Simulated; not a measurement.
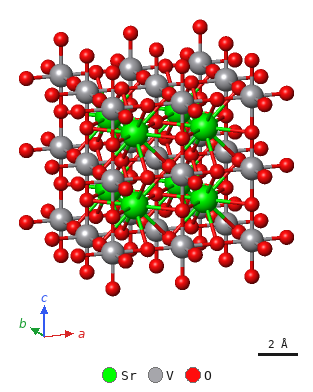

This is the input geometry for a relaxation of crystalline SrVO3 (set up in Pm-3m). Style: ball-and-stick. Shown: the cell of the calculation, repeated 2 × 2 × 2 with one cell outlined, slightly off an axis.

Level of theory: DFT PBEsol, scalar-relativistic, plane waves, PAW.

The input:
```yaml
crystal:
  lattice:
    - [-3.8409, 0.0, 0.0]
    - [0.0, -3.8409, 0.0]
    - [0.0, 0.0, 3.8409]
  atoms:
    - { symbol: Sr, position: [0.5, 0.5, 0.5] }
    - { symbol: V, position: [0.0, 0.0, 0.0], spin: 0.38 }
    - { symbol: O, position: [0.5, 0.0, 0.0] }
    - { symbol: O, position: [0.0, 0.5, 0.0] }
    - { symbol: O, position: [0.0, 0.0, 0.5] }
basis:
  ecutwfc: 420
kpoints:
  mp_grid: { grid: [10, 10, 10] }
hamiltonian:
  xc: pbesol
scf:
  occupations: { method: gaussian, width: 0.1 }
output:
  forces: true
  stress: true
  eigenvalues: true
  populations: true
  write_density: true
  write_potential: true
  elf: true
  volumetric_format: npy
magnetization:
  spin_polarized: true
relax:
  adjacent_minimum: "off"
  f_tol: 0.005
  max_steps: 80
  cell: { stress_tol: 0.05 }
```

Launched with:
```bash
dft run input.yaml --threads 4 --pin off --max-ram 10240MiB --backend cpu --events-out ev --progress --plain --runs-dir out
```

Q: Predict the outcome.

A: The atoms keep their places relative to the cell (all moves are under 0.005 Å). The drawn cell changes as follows: a = b = c 3.841 → 3.810 Å (−0.8 %); the volume changes by −2.4 %. Among the contacts that change: Sr1–V2 3.326 → 3.300 Å, Sr1–O3 2.716 → 2.694 Å, V2–O3 1.920 → 1.905 Å. The space group stays Pm-3m (No. 221). Over 3 accepted moves (5 points after the start) the energy falls by 3.9 meV per atom. All forces vanish by symmetry, so only the cell relaxes. Pressure: −4.54 GPa at the start and 0.00 GPa at the end. The SCF was repeated twice at an unchanged geometry on a basis and grid sized afresh for the cell, which shifted the energy by 1.0 meV per atom at most.
